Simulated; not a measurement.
# TaNi3 (I4/mmm): notebook

One crystal, TaNi3, is run at these levels: PBEsol, LDA; tasks: phonons, elastic constants, single point, equation of state.

All numbers are computed with an electronic-structure code; they aren't measurements. Logs are shortened: lines on timing, memory, paths and dates and some standing lists are left out, and cuts for length are marked.

## (1) The structure

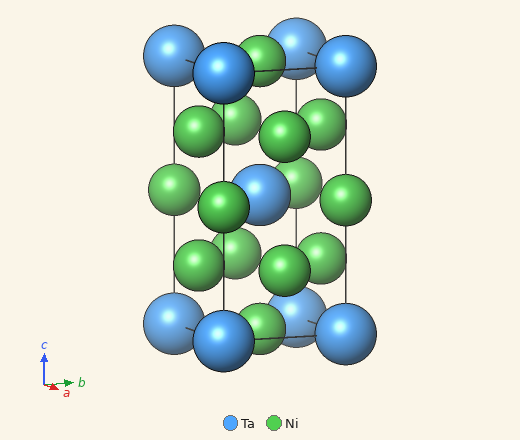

The structure, seen slightly off an axis (tantalum blue, nickel green).

## (2) Phonons, PBEsol, collinear spin, ferromagnetic start

input.yaml reads:

```yaml
crystal:
  lattice:
    - [-1.8135, 1.8135, 3.7275]
    - [1.8135, -1.8135, 3.7275]
    - [1.8135, 1.8135, -3.7275]
  atoms:
    - { symbol: Ta, position: [0.0, 0.0, 0.0] }
    - { symbol: Ni, position: [0.5, 0.5, 0.0], spin: 1.0 }
    - { symbol: Ni, position: [0.25, 0.75, 0.5], spin: 1.0 }
    - { symbol: Ni, position: [0.75, 0.25, 0.5], spin: 1.0 }
hamiltonian:
  xc: pbesol
  pseudopotentials: { kind: paw }
magnetization:
  spin_polarized: true
kpoints:
  mp_grid: { grid: [10, 10, 10] }
scf:
  occupations: { method: fermi_dirac, width: 0.05 }
phonons:
  method: dfpt
```

Potentials or basis: built-in PAW.

Run with:

```sh
$ dft run input.yaml --threads 2 --pin off --max-ram 5632MiB --backend cpu --events-out ev --progress --plain --runs-dir out
```

What it wrote:

```text
Warning: RAYON_NUM_THREADS=2 ignored (pool sized by the plan → 2); use --threads N
zone centre: on kpoints.mp_grid the ground state, and the responses unless they are solved on pairs of k-points, stand on 171 of the mesh's 1000 k-points, reduced under 4 symmetry operations, with k and −k counted as one. Each operation leaves every solved displacement unchanged or reverses it
Engine: dft, aarch64-unknown-linux-gnu
Pseudopotentials: kind: paw
Pseudopotential: Ta, paw, valence charge 13, recommended cutoff 420 eV (normal), Ta.paw
Pseudopotential: Ni, paw, valence charge 18, recommended cutoff 420 eV (normal), Ni.paw
Functional definition: PBEsol
  exchange = pbesol_x
  correlation = pbesol_c
Crystal: 4 atoms, lattice volume = 49.036 Å³
Basis set: ecut = 420 eV, 977 PW (Γ), exchange–correlation on 64×64×64 points (8 copies of the dense FFT grid, shifted against one another)
Bands: 42, of which v1, the nominal top of the filled ones, is band 34 counted from 1 (33 counted from 0)
Symmetry: 16 space group operations
Space group: I4/mmm (ITA 139), of the structure as read, at distance tolerance 3.7e-5 Å
Magnetic group: BNS 139.531 (UNI 1191), of the structure as read, at distance tolerance 3.7e-5 Å
k-points: 102 of 1000
Non-local potential: Ta, projectors of the file, l = 0: 3, l = 1: 2, l = 2: 2, l = 3: 1
Non-local potential: Ni, projectors of the file, l = 0: 3, l = 1: 2, l = 2: 3, l = 3: 1
PAW form: soft (Blöchl's): semilocal exchange-correlation on the pseudo side does not see the compensation charge
PAW frozen core: Ta, regenerated for the run's functional, and the local potential with it (the file was generated under x = pbe(κ = 0.804, μ = 0.2195149727645171), c = pbe(β = 0.06672455060314922))
PAW frozen core: Ni, regenerated for the run's functional, and the local potential with it (the file was generated under x = pbe(κ = 0.804, μ = 0.2195149727645171), c = pbe(β = 0.06672455060314922))
PAW one-centre angular grid: Ta, 590 points (default); XC on 64 Gauss nodes
PAW one-centre angular grid: Ni, 590 points (default); XC on 64 Gauss nodes
Initial density: superposition of atomic densities (chi_scale 0.1, normalization cell)
Starting moments: Σ|m| = 3 μB on 3 of 4 sites
Initial wavefunctions: pseudopotential atomic-orbital guess
Functional: x = pbesol(κ = 0.804, μ = 0.12345679012345678), c = pbesol(β = 0.046)
SCF 1 converged in 12 iterations: F = -27222.948711 eV  dr2 = 5.49e-8
Bands: 41, of which v1, the nominal top of the filled ones, is band 34 counted from 1 (33 counted from 0)
k-points: 171 of 1000 (irreducible under 4 space group operations, time reversal used)
Initial density: read from a saved state, or passed on in memory by an earlier SCF of this step, an earlier step, the calling program or the single point that the run made first
Stability of the state it starts from, as read at its close in the collinear treatment: not read negative (Ritz values of 1 − χ₀K, real part plus size of imaginary part, from 0.81 to 1.1, by its mixing steps under the symmetry group of the SCF that read it); its run was given moments
iter 1 solved again at ethr=9.46e-8 eV; its pass at ethr=3.10e-3 eV (dr2=6.34e-5 eV) is discarded
SCF iter   1: F=—  HF=-27222.948711 eV  |F-HF|=—  |Δ(HF+E_count)|=         —  Δρ=6.49e-6 (↑6.49e-6 ↓6.49e-6)  dr2=6.35e-8  dr2_m=0.00e0  M=0.000 μB ∫|m|=0.000 μB  β_m=0.30  ethr=9.46e-8  ⟨swp⟩=3.1  Hψ=43071  notcnv=0
preconditioner: auto → Kerker (q_TF=auto, 2.874 Å⁻¹)  [metal: Δε(μ)=0.029 eV  Ē_g=6.241 eV  σ=0.050 eV  W_gap=0.14  n_scr=14 (ndim 8)  ℏωp=31.4 eV  f_vac=0.000  D(μ)=1.34/eV (n_scr^D=10)]
spin=Collinear: Kerker preconditioning applied to the charge; magnetization (m = ρ↑ − ρ↓) channel mixes plain (no charge-response kernel on spin).
SCF iter   2: F=—  HF=-27222.948711 eV  |F-HF|=—  |Δ(HF+E_count)|=   4.81e-7  Δρ=6.18e-6 (↑6.18e-6 ↓6.18e-6)  dr2=5.10e-8  dr2_m=0.00e0  M=0.000 μB ∫|m|=0.000 μB  β_m=0.23  ethr=9.48e-11  ⟨swp⟩=2.4  Hψ=13264  notcnv=0
SCF iter   3: F=—  HF=-27222.948711 eV  |F-HF|=—  |Δ(HF+E_count)|=   4.15e-9  Δρ=9.72e-7 (↑9.72e-7 ↓9.72e-7)  dr2=1.35e-9  dr2_m=0.00e0  M=0.000 μB ∫|m|=0.000 μB  β_m=0.21  ethr=7.61e-11  ⟨swp⟩=1.4  Hψ=7106  notcnv=0
SCF iter   4: F=—  HF=-27222.948711 eV  |F-HF|=—  |Δ(HF+E_count)|=  1.27e-10  Δρ=4.50e-7 (↑4.50e-7 ↓4.50e-7)  dr2=3.39e-10  dr2_m=0.00e0  M=0.000 μB ∫|m|=0.000 μB  β_m=0.51  ethr=2.02e-12  ⟨swp⟩=1.4  Hψ=7699  notcnv=0
SCF iter   5: F=—  HF=-27222.948711 eV  |F-HF|=—  |Δ(HF+E_count)|=  6.18e-11  Δρ=5.75e-7 (↑5.75e-7 ↓5.75e-7)  dr2=4.42e-10  dr2_m=0.00e0  M=0.000 μB ∫|m|=0.000 μB  β_m=0.60  ethr=1.00e-12  ⟨swp⟩=2.0  Hψ=12055  notcnv=0
SCF iter   6: F=—  HF=-27222.948711 eV  |F-HF|=—  |Δ(HF+E_count)|=  4.37e-11  Δρ=3.39e-7 (↑3.39e-7 ↓3.39e-7)  dr2=1.72e-10  dr2_m=0.00e0  M=0.000 μB ∫|m|=0.000 μB  β_m=0.80  ethr=1.00e-12  ⟨swp⟩=1.0  Hψ=7013  notcnv=0
SCF iter   7: F=-27222.948711 eV  HF=-27222.948711 eV  |F-HF|=7.28e-12  |Δ(HF+E_count)|=  1.46e-11  Δρ=3.57e-8 (↑3.57e-8 ↓3.57e-8)  dr2=1.57e-12  dr2_m=0.00e0  M=0.000 μB ∫|m|=0.000 μB  ethr=1.00e-12  ⟨swp⟩=4.2  Hψ=32414  notcnv=0
SCF 2 converged in 7 iterations: F = -27222.948711 eV  dr2 = 1.57e-12
DFPT response loops at Γ: preconditioner auto → Kerker (q_TF=auto, 2.874 Å⁻¹) (partly filled bands, converged f_vac=0.000); β = 1.00, the filter's whole step (`scf.mixing.beta` (0.30) is not read by the response loops under this deck's `scf.mixing.preconditioner`; to damp them name `kerker` or `kerker_dos`, under which they read `scf.mixing.beta`, and type it under 1.00, their step now; both keys bind the ground state too); Broyden in place of MSR1
SCF converged after 7 iterations
Magnetization: 0.0000 μB (33.5000 up, 33.5000 down)
Absolute magnetization: 0.0000 μB (∫|ρ↑−ρ↓|)
Spin contamination: 0.0000 ħ² per cell (⟨S²⟩ above its minimum at these occupations)
Per-site moments (μB) at R_I (Å): [(0.0, 1.0579289718374882), (0.0, 1.0579289718374882), (0.0, 1.0579289718374882), (0.0, 1.0579289718374882)]
Free energy (F): -27222.948711 eV
Harris-Foulkes:  -27222.948711 eV  (|F-HF|=7.28e-12)
Internal energy: -27222.937100 eV  (E = F + TS)
E sigma→0 (E₀):  -27222.942905 eV
Entropy (-TS):   -0.011611 eV (-2.903 meV/atom)
Fermi energy:    19.184206 eV
--- Per-component energies (eV) ---
  E_band       = -911.880963
  E_kinetic    = 1217.110426
  E_local      = -11426.158575  (includes V_loc(G=0)·N_el)
  E_nonlocal   = 1922.748573
  E_hartree    = 4795.783773
  E_xc         = -472.109248
  E_vxc        = -534.034868  (∫ρ·V_xc dr)
  E_paw        = -13055.648995  (= ΣΔE_a)
  E_vpaw       = -1683.115797  (= ΣTr[D̂ρ^β])
  E_aug_tail   = 0.001642  (compensation charges beyond the density's cutoff)
  E_ewald      = -10205.470208
  E_core_change = 0.805513  (= ΣΔE_core)
  E_smearing   = -0.011611  (= −TS)
  E_closure    = 0.000000  (closes the sum)
  Σ components = -27222.948711   (vs F -27222.948711, Δ=0.00e0)
--- Band table (eV; the first three rows and the last of 342) ---
  k-point 0 ↑: bands = ["-83.8392", "-83.8212", "-83.8166", "-48.8864", "-44.4741", "-44.4741", "-44.4293", "-44.4043", "-44.3790", "-44.3790", "-44.3005", "-44.3005", "-44.1676", "-15.3916", "-15.3916", "-15.3882", "9.9799", "14.2665", "14.8340", "15.0518", "15.7832", "16.3964", "16.3964", "16.5210", "16.5210", "16.9517", "17.2490", "17.2490", "17.7093", "17.9592", "18.2853", "18.8595", "20.2901", "20.3084", "20.4875", "20.4875", "21.2162", "22.9090", "26.8183", "26.8183", "27.5600"]
  k-point 1 ↑: bands = ["-83.8384", "-83.8213", "-83.8174", "-48.8864", "-44.4763", "-44.4738", "-44.4278", "-44.4029", "-44.3805", "-44.3711", "-44.3086", "-44.3000", "-44.1678", "-15.4021", "-15.3979", "-15.3877", "10.2679", "14.4448", "15.0317", "15.1620", "15.8816", "16.0911", "16.3460", "16.5258", "16.6079", "17.0233", "17.1717", "17.2796", "17.7351", "17.9620", "18.2202", "18.7371", "19.3194", "20.0807", "20.3430", "20.4411", "22.0767", "22.5863", "26.7154", "26.8668", "27.2006"]
  k-point 2 ↑: bands = ["-83.8361", "-83.8217", "-83.8192", "-48.8861", "-44.4815", "-44.4733", "-44.4236", "-44.3995", "-44.3843", "-44.3502", "-44.3298", "-44.2987", "-44.1682", "-15.4263", "-15.4144", "-15.3866", "11.0872", "14.8928", "15.4029", "15.4235", "15.5835", "15.9137", "16.1670", "16.7438", "16.8560", "17.1040", "17.1652", "17.4003", "17.5834", "17.9144", "18.0552", "18.1500", "18.5919", "19.6108", "20.1837", "20.3325", "21.0005", "23.8415", "25.8842", "25.9720", "27.0051"]
  k-point 170 ↓: bands = ["-83.8318", "-83.8286", "-83.8167", "-48.8885", "-44.4799", "-44.4799", "-44.4174", "-44.4033", "-44.3715", "-44.3715", "-44.3023", "-44.3023", "-44.1770", "-15.4077", "-15.3905", "-15.3905", "12.4266", "13.2909", "13.8357", "14.7851", "15.0889", "15.0889", "15.8353", "16.1278", "17.1949", "17.7432", "17.7432", "17.7545", "18.2633", "18.2633", "18.3642", "18.4175", "18.8586", "20.8450", "21.6823", "21.7675", "21.7675", "22.1356", "22.1356", "22.7342", "29.6752"]
--- Phonons (Γ-DFPT): 6 representative perturbations + reference, on 171 of 1000 k-points (Σ response iterations 39) ---
  k mesh reduced under 4 symmetry operations, with k and −k counted as one. Each operation leaves every solved displacement unchanged or reverses it
  ASR residual: 6.579e-4 → 0.000e0 eV/Å²; symmetrization residual: 2.146e-5 eV/Å²
  ASR residual per site (eV/Å²): 3.70e-4 3.17e-4 6.58e-4 6.58e-4
  Γ frequencies (cm⁻¹): 0.00 0.00 0.00 156.55 176.91 176.91 203.95 203.95 210.87 221.42 239.49 239.49
  non-analytic LO–TO correction: not included (Born effective charges unavailable; polar crystals: no LO–TO splitting at Γ)
```

Wall time 7 min (2 threads of Arm Neoverse V2, shared host); peak memory 1.9 GiB.

Results:

```
Free energy                   : -27222.9487 eV
Band gap on the k mesh        : none (metal or under the smearing width)
Net moment                    : 0.00 μB per cell
Absolute moment               : 0.00 μB per cell
Highest phonon frequency at Γ : 239 cm⁻¹
```

Phonon frequencies in cm⁻¹ (negative: imaginary):
```csv
q point,frequencies
"(0.000, 0.000, 0.000)",0 0 0 157 177 177 204 204 211 221 239 239
```

Caveat: the PAW data sets come from PBE, with cores solved anew for the run's functional, which leaves a small shift of forces and pressure. Spin-orbit coupling is left out, which matters for the levels of Ta.

## (3) Elastic constants, PBEsol, collinear spin, ferromagnetic start

Edit input.yaml of step 2 so:

```diff
@@ -19,3 +19,7 @@
   occupations: { method: fermi_dirac, width: 0.05 }
-phonons:
-  method: dfpt
+output:
+  forces: true
+  stress: true
+elastic:
+  mode: clamped_ion
+  stencil: two_point
```

Potentials or basis: built-in PAW.

Run with:

```sh
$ dft run input.yaml --threads 2 --pin off --max-ram 5632MiB --backend cpu --events-out ev --progress --plain --runs-dir out
```

It took 2.2 min on 2 threads of Arm Neoverse V2, shared host; peak memory 1 GiB.

It converged, with:

| Quantity | Value |
| --- | --- |
| Free energy | -27222.9487 eV |
| Pressure | -6.8 GPa |
| Band gap on the k mesh | none (metal or under the smearing width) |
| Net moment | 0.00 μB per cell |
| Absolute moment | 0.00 μB per cell |
| Voigt bulk modulus | 215 GPa |

Stress tensor (GPa, compression positive):
```
-7.00  0.00  0.00
 0.00 -7.00  0.00
 0.00  0.00 -6.34
```

Levels at points of the mesh, in eV from the Fermi level:
Spin up:
```
              k point  band 30  band 31  band 32  band 33  band 34  band 35  band 36  band 37
   (0.00, 0.00, 0.00)    -1.23    -0.90    -0.32     1.11     1.12     1.30     1.30     2.03
  (0.00, 0.00, -0.50)    -1.28    -1.16    -0.71    -0.31     0.16     0.88     0.97     1.44
  (0.00, -0.50, 0.00)    -1.42    -1.36    -0.92    -0.76    -0.46     0.31     1.93     2.37
(-0.50, -0.50, -0.50)    -0.92    -0.82    -0.77    -0.33     1.66     2.50     2.58     2.58
```
Spin down:
```tsv
k point	band 31	band 32	band 33	band 34	band 35	band 36
(0.00, 0.00, 0.00)	-0.90	-0.32	1.11	1.12	1.30	1.30
(0.00, 0.00, -0.50)	-1.16	-0.71	-0.31	0.16	0.88	0.97
(0.00, -0.50, 0.00)	-1.36	-0.92	-0.76	-0.46	0.31	1.93
(-0.50, -0.50, -0.50)	-0.82	-0.77	-0.33	1.66	2.50	2.58
```

Elastic tensor in Voigt notation (GPa, ions clamped, in the Cartesian axes of the cell as first typed):
```
298 186 161   0   0   0
186 298 161   0   0   0
162 162 318   0   0   0
  0   0   0 125   0   0
  0   0   0   0 125   0
  0   0   0   0   0 126
```

Caveat: the cell is more than 3 GPa from zero pressure, which shifts response properties; elastic constants of metals need much finer meshes, so these are rough; the PAW data sets come from PBE, with cores solved anew for the run's functional, which leaves a small shift of forces and pressure.

(Continued in part 2 of 2.)
